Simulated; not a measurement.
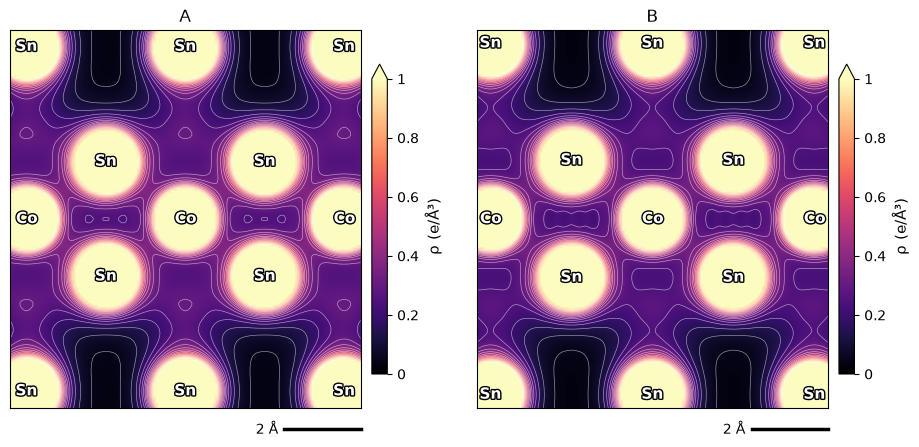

CoSn. The valence charge density (pseudo) of two cells that differ in size, on the (110) plane of each (indices in the axes of the calculation cell), at one length scale and on one colour scale: B has 17.4 Å³ an atom and A 16.4.

Space group P6/mmm; a cell that goes back to a database of computed crystals (as listed there, or changed since), not necessarily the ambient phase; computed without spin polarisation.

These are results of an electronic-structure code, DFT PBEsol, scalar-relativistic, plane waves, PAW, not measurements.

In a PAW calculation such maps are meaningful between the atoms, not at the nuclei.

The larger cell:

```
Co Sn
1.0
     5.32209    0.00000    0.00000
    -2.66104    4.60906    0.00000
     0.00000    0.00000    4.25023
Co Sn
3 3
Direct
  0.00000 0.50000 0.00000
  0.50000 0.50000 0.00000
  0.50000 0.00000 0.00000
  0.66667 0.33333 0.50000
  0.33333 0.66667 0.50000
  0.00000 0.00000 0.00000
```

The smaller cell: a = 5.220 Å, b = 5.220 Å, c = 4.168 Å, α = 90.00°, β = 90.00°, γ = 120.00°.

Q: What does the compression do to the bonding and the properties?

A: From the larger cell to the smaller, the shortest Co–Sn contact goes from 2.62 to 2.57 Å, and the density at its midpoint from 0.34 to 0.37 e/Å³; the pressure goes from −7 to 0.0 GPa.

Wall time of the runs with 6 atoms in the input: PBEsol fixed-volume relaxation, 38 s; PBEsol single point, 94 s. They ran on one thread of Intel Xeon 6975P-C (Granite Rapids). The times give a sense of scale, and aren't a controlled comparison. The hosts were shared with other jobs. The program was a development build.
